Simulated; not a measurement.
**PtTe2: a changed input and its effect**

System: PtTe2 (P-3m1, 3 atoms in the cell).
Method of run A: Kohn-Sham DFT of a periodic cell, PBE, built-in PAW, no spin polarisation.

The structure derives from an entry of the Crystallography Open Database. Text and figures count atoms from 1; the logs count them from 0 in places.

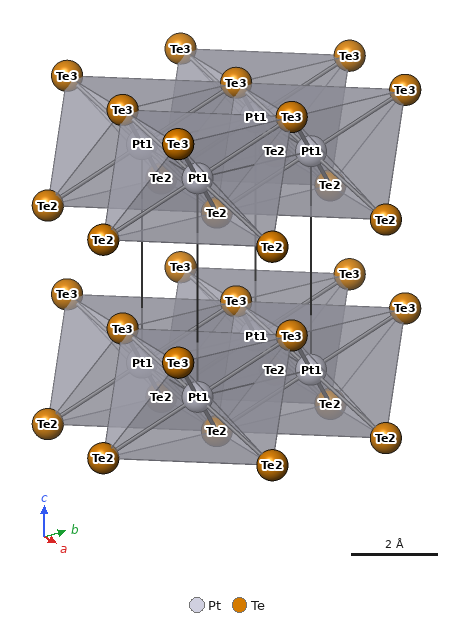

Fig. 1: The structure as given in the input (polyhedral view of the cell of the calculation, seen slightly off an axis; polyhedra are completed across the faces of the cell; atoms are numbered from 1 in the order of the input).

**The input, run A**
```yaml
crystal:
  lattice:
    - [4.01, 0.0, 0.0]
    - [-2.005, 3.4727618692, 0.0]
    - [0.0, 0.0, 5.201]
  atoms:
    - { symbol: Pt, position: [0.0, 0.0, 0.0] }
    - { symbol: Te, position: [0.6666666667, 0.3333333333, 0.75] }
    - { symbol: Te, position: [0.3333333333, 0.6666666667, 0.25] }
hamiltonian:
  xc: pbe
  pseudopotentials: { kind: paw }
kpoints:
  mp_grid: { grid: [8, 8, 5] }
scf:
  occupations: { method: fermi_dirac, width: 0.05 }
output:
  forces: true
  stress: true
  eigenvalues: true
  write_density: true
  write_potential: true
  elf: true
  volumetric_format: npy
```

Launched with:
```bash
dft run input.yaml --threads 2 --pin off --max-ram 5120MiB --backend cpu --events-out ev --progress --plain --runs-dir out
```

Hardware: 2 threads of Arm Neoverse V1, 24 GiB of memory available, shared host.

**Output, shortened to warnings, some set-up lines, iterations and results (run A)**
```
Basis set: ecut = 420 eV, 1409 PW (Γ), exchange–correlation on 54×54×72 points (8 copies of the dense FFT grid, shifted against one another)
Symmetry: 12 space group operations
k-points: 40 of 320
Initial density: superposition of atomic densities (neutral atoms: chi_scale 0, normalization atom), corrected by the library's trained network
[...]
SCF iter   1: F=—  HF=-26483.952707 eV  |F-HF|=—  |Δ(HF+E_count)|=         —  Δρ=2.36e-3  dr2=4.77e-3  ethr=1.77e-3  ⟨swp⟩=6.5  Hψ=5257  notcnv=0
SCF iter   2: F=—  HF=-26483.953731 eV  |F-HF|=—  |Δ(HF+E_count)|=   1.02e-3  Δρ=1.84e-3  dr2=3.97e-3  ethr=9.54e-6  ⟨swp⟩=2.0  Hψ=2675  notcnv=0  defer=5
SCF iter   3: F=—  HF=-26483.952464 eV  |F-HF|=—  |Δ(HF+E_count)|=   1.27e-3  Δρ=3.08e-4  dr2=6.76e-5  ethr=7.94e-6  ⟨swp⟩=2.0  Hψ=2112  notcnv=0  defer=5
SCF iter   4: F=—  HF=-26483.952466 eV  |F-HF|=—  |Δ(HF+E_count)|=   2.01e-6  Δρ=4.79e-5  dr2=1.08e-6  ethr=1.35e-7  ⟨swp⟩=2.0  Hψ=2037  notcnv=0  defer=5
SCF iter   5: F=-26483.952469 eV  HF=-26483.952469 eV  |F-HF|=7.50e-8  |Δ(HF+E_count)|=   2.36e-6  Δρ=9.84e-6  dr2=4.37e-8  ethr=2.15e-9  ⟨swp⟩=3.0  Hψ=2185  notcnv=0  defer=5
SCF iter   6: F=-26483.952469 eV  HF=-26483.952469 eV  |F-HF|=5.71e-10  |Δ(HF+E_count)|=   8.76e-8  Δρ=2.18e-6  dr2=3.91e-9  ethr=8.74e-11  ⟨swp⟩=7.8  Hψ=8420  notcnv=0
SCF 1 converged in 6 iterations: F = -26483.952469 eV  dr2 = 3.91e-9
SCF converged after 6 iterations
Free energy (F): -26483.952469 eV
Harris-Foulkes:  -26483.952469 eV  (|F-HF|=5.71e-10)
Internal energy: -26483.939123 eV  (E = F + TS)
E sigma→0 (E₀):  -26483.945796 eV
Entropy (-TS):   -0.013346 eV (-4.449 meV/atom)
Fermi energy:    14.222323 eV
--- Per-component energies (eV) ---
  E_band       = -688.875271
  E_kinetic    = 1004.263983
  E_local      = -4539.374545  (includes V_loc(G=0)·N_el)
  E_nonlocal   = -421.428299
  E_hartree    = 2416.105681
  E_xc         = -513.068162
  E_vxc        = -514.820175  (∫ρ·V_xc dr)
  E_paw        = -18779.466137  (= ΣΔE_a)
  E_vpaw       = -1049.723228  (= ΣTr[D̂ρ^β])
  E_aug_tail   = -0.000137  (compensation charges beyond the density's cutoff)
  E_ewald      = -5650.971506
  E_smearing   = -0.013346  (= −TS)
  E_closure    = 0.000000  (closes the sum)
  Σ components = -26483.952469   (vs F -26483.952469, Δ=0.00e0)
--- Forces (eV/Å), atoms counted from 1 ---
  atom   1  Pt     0.00000000     0.00000000     0.00000000
  atom   2  Te    -0.00000000    -0.00000000    -0.99406274
  atom   3  Te     0.00000000     0.00000000     0.99406274
  max |Σ_I F_I| component: 4.21e-30 eV/Å
--- Stress (GPa, compression-positive) ---
        9.250282      -0.000000      -0.000000
        0.000000       9.250282       0.000000
       -0.000000       0.000000       7.502424
  P = ⅓ Tr σ = 8.6677 GPa (86.677 kbar)
```

The input of run B differs as follows (lines with − go, lines with + come):
```diff
-    - [4.01, 0.0, 0.0]
-    - [-2.005, 3.4727618692, 0.0]
-    - [0.0, 0.0, 5.201]
+    - [3.9830864374, 0.0, 0.0]
+    - [-1.9915432187, 3.4494540403, 0.0]
+    - [0.0, 0.0, 5.166092908]
```

How does run B compare with run A?

With the same functional and potentials, run B lies 30.3 meV per atom higher. The pressure goes from 8.67 to 11.49 GPa. The largest force goes from 0.994 to 1.254 eV/Å. The volume per atom goes from 24.14 to 23.66 Å³. The cell is scaled evenly with the atoms at fixed fractional positions, so −ΔP/Δ ln V estimates the bulk modulus midway between the two volumes: about 140 GPa. The number of SCF iterations is the same.

**Output, shortened to warnings, some set-up lines, iterations and results (run B)**
```
Basis set: ecut = 420 eV, 1409 PW (Γ), exchange–correlation on 54×54×72 points (8 copies of the dense FFT grid, shifted against one another)
Symmetry: 12 space group operations
k-points: 40 of 320
Initial density: superposition of atomic densities (neutral atoms: chi_scale 0, normalization atom), corrected by the library's trained network
[...]
SCF iter   1: F=—  HF=-26483.862005 eV  |F-HF|=—  |Δ(HF+E_count)|=         —  Δρ=2.44e-3  dr2=5.10e-3  ethr=1.77e-3  ⟨swp⟩=6.6  Hψ=5277  notcnv=0
SCF iter   2: F=—  HF=-26483.862972 eV  |F-HF|=—  |Δ(HF+E_count)|=   9.67e-4  Δρ=1.93e-3  dr2=4.32e-3  ethr=1.02e-5  ⟨swp⟩=2.1  Hψ=2669  notcnv=0  defer=5
SCF iter   3: F=—  HF=-26483.861602 eV  |F-HF|=—  |Δ(HF+E_count)|=   1.37e-3  Δρ=3.28e-4  dr2=7.29e-5  ethr=8.64e-6  ⟨swp⟩=2.0  Hψ=2118  notcnv=0  defer=5
SCF iter   4: F=—  HF=-26483.861603 eV  |F-HF|=—  |Δ(HF+E_count)|=   1.29e-6  Δρ=5.18e-5  dr2=1.43e-6  ethr=1.46e-7  ⟨swp⟩=2.0  Hψ=2038  notcnv=0  defer=5
SCF iter   5: F=-26483.861606 eV  HF=-26483.861606 eV  |F-HF|=6.91e-8  |Δ(HF+E_count)|=   2.13e-6  Δρ=1.14e-5  dr2=6.01e-8  ethr=2.87e-9  ⟨swp⟩=3.0  Hψ=2141  notcnv=0  defer=5
SCF iter   6: F=-26483.861606 eV  HF=-26483.861606 eV  |F-HF|=1.31e-10  |Δ(HF+E_count)|=   8.66e-8  Δρ=2.50e-6  dr2=4.63e-9  ethr=1.20e-10  ⟨swp⟩=8.1  Hψ=8458  notcnv=0
SCF 1 converged in 6 iterations: F = -26483.861606 eV  dr2 = 4.63e-9
SCF converged after 6 iterations
Free energy (F): -26483.861606 eV
Harris-Foulkes:  -26483.861606 eV  (|F-HF|=1.31e-10)
Internal energy: -26483.847876 eV  (E = F + TS)
E sigma→0 (E₀):  -26483.854741 eV
Entropy (-TS):   -0.013730 eV (-4.577 meV/atom)
Fermi energy:    14.653257 eV
--- Per-component energies (eV) ---
  E_band       = -671.834929
  E_kinetic    = 1005.811572
  E_local      = -4480.956340  (includes V_loc(G=0)·N_el)
  E_nonlocal   = -421.373004
  E_hartree    = 2395.140258
  E_xc         = -513.726313
  E_vxc        = -515.713614  (∫ρ·V_xc dr)
  E_paw        = -18779.588951  (= ΣΔE_a)
  E_vpaw       = -1049.879484  (= ΣTr[D̂ρ^β])
  E_aug_tail   = -0.000193  (compensation charges beyond the density's cutoff)
  E_ewald      = -5689.154904
  E_smearing   = -0.013730  (= −TS)
  E_closure    = -0.000000  (closes the sum)
  Σ components = -26483.861606   (vs F -26483.861606, Δ=0.00e0)
--- Forces (eV/Å), atoms counted from 1 ---
  atom   1  Pt     0.00000000     0.00000000     0.00000000
  atom   2  Te     0.00000000    -0.00000000    -1.25421535
  atom   3  Te     0.00000000     0.00000000     1.25421535
  max |Σ_I F_I| component: 0.00e0 eV/Å
--- Stress (GPa, compression-positive) ---
       12.385301       0.000000       0.000000
       -0.000000      12.385301       0.000000
       -0.000000       0.000000       9.688912
  P = ⅓ Tr σ = 11.4865 GPa (114.865 kbar)
```

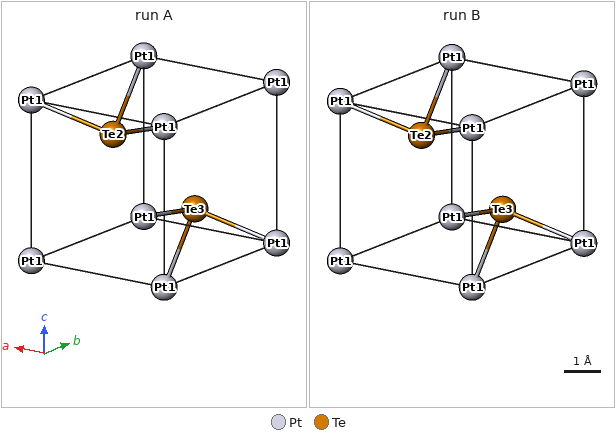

Fig. 2: The two input geometries at one scale (ball-and-stick view of the cell of the calculation, seen at an oblique angle). No atom moves by more than 0.005 Å relative to the cell. The drawn cell changes as follows: a = b 4.010 → 3.983 Å (−0.7 %), c 5.201 → 5.166 Å (−0.7 %); the volume changes by −2.0 %. Among the contacts that change: Pt1–Te2 2.655 → 2.637 Å.

**The two runs side by side**

```csv
quantity,run A,run B
outcome,converged,converged
free energy per atom (eV),−8827.9842,−8827.9539
"energy per atom, smearing taken to zero (eV)",−8827.9819,−8827.9516
gap on the mesh (eV),0.00,0.00
pressure (GPa),8.67,11.49
volume per atom (Å³),24.14,23.66
largest force (eV/Å),0.994,1.254
SCF iterations,6,6
irreducible k-points,40,40
plane waves at Γ,1409,1409
wall time (shared host),3 s,3 s
```

For both runs: Spin–orbit coupling is left out, which matters for Pt. For run A: The cell is under a pressure of 8.7 GPa at this level, so it is not at its volume of zero pressure. For run B: The cell is under a pressure of 11.5 GPa at this level, so it is not at its volume of zero pressure.
